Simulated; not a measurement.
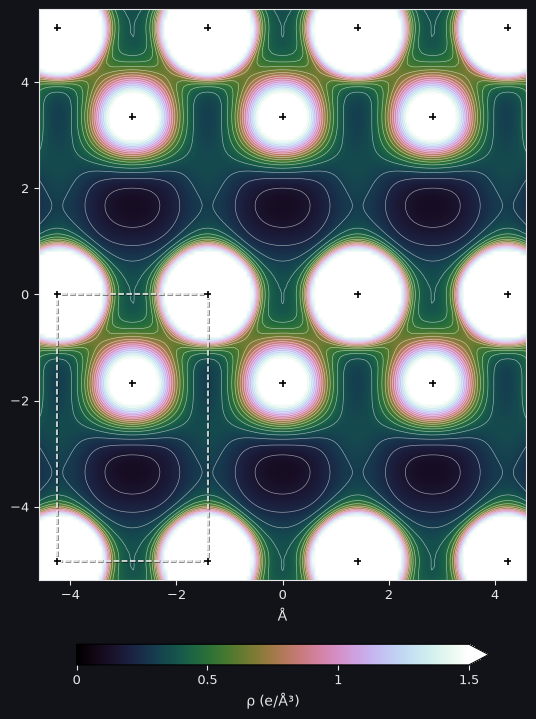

The valence electron density on a plane through atoms (crosses mark nuclei in the plane).

Computed with DFT, PBEsol, PAW with the program's default frozen-core files, scalar-relativistic.

Candidates:
A. WC, a = 2.90 Å, b = 2.90 Å, c = 2.83 Å, α = 90.00°, β = 90.00°, γ = 120.00°. Space group P-6m2.
B. Ge, a = 4.00 Å, b = 4.00 Å, c = 6.60 Å, α = 90.00°, β = 90.00°, γ = 120.00°. Space group P6₃/mmc; a cell that goes back to a database of computed crystals (as listed there, or changed since), not necessarily the ambient phase.
C. NbN, a = 2.97 Å, b = 2.97 Å, c = 5.70 Å, α = 90.00°, β = 90.00°, γ = 120.00°. Space group P6₃/mmc; changed on purpose from its base cell (zz strain of +3 %, PAW files); computed pressure about −13 GPa in this cell.

Q: Which system is this?

A: Candidate A: WC on the (110) plane of the conventional cell, which holds W and C. W–C (2.19 Å): ρ is about 0.67 e/Å³ halfway. W–W (2.83 Å): ρ is about 0.37 e/Å³ halfway.

Cost: 3 timed runs behind this (inputs of 2 to 4 atoms) took 7.5 to 57 s of wall time each, on one thread of Arm Neoverse V1 or Arm Neoverse V2. The hosts were shared, and the program was a development build.
